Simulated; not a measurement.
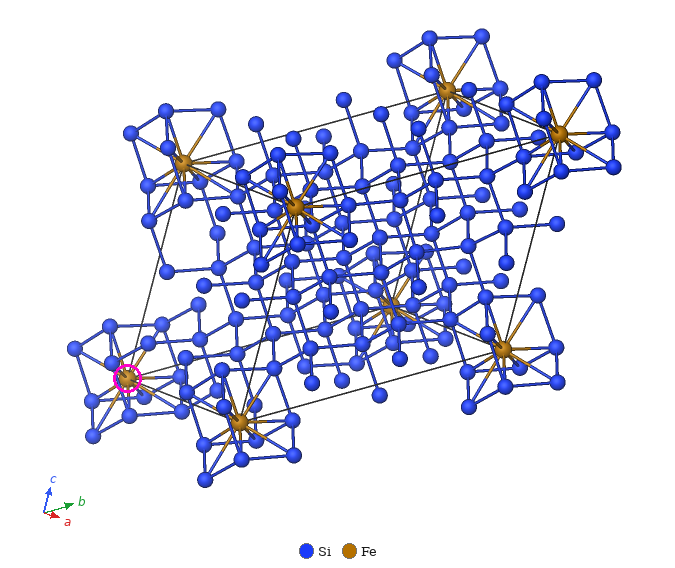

An orthographic ball-and-stick view of the structure, slightly off an axis. One simulation cell is outlined, and atoms on its boundary appear in each equivalent place. Atoms just outside the outline that bond to atoms inside are added.

Counted as bonded: Fe–Si up to 3.16 Å, Si–Si up to 2.58 Å (cut-off distances).

The composition is FeSi₅₄.

**Does the bonding give isolated units, chains, sheets or a framework?**

The bonds build a three-dimensional framework.

**Which atom does the ring mark, and what are its neighbours?**

It is the only iron atom in the cell, bonded to ten Si.

Its origin is a structure listed in the Materials Project, repeated into a supercell with a point defect put in. Later steps of the study changed the cell or its atoms. The atoms were relaxed in a fixed cell with DFT PBE, scalar-relativistic, plane waves, PAW.

Timing: the PBE relaxation behind this (55 atoms in its input) needed 3.1 min on 8 threads of Intel Xeon 6975P-C (Granite Rapids), with a peak memory of 8.6 GiB. The host was shared, and the program was a development build.
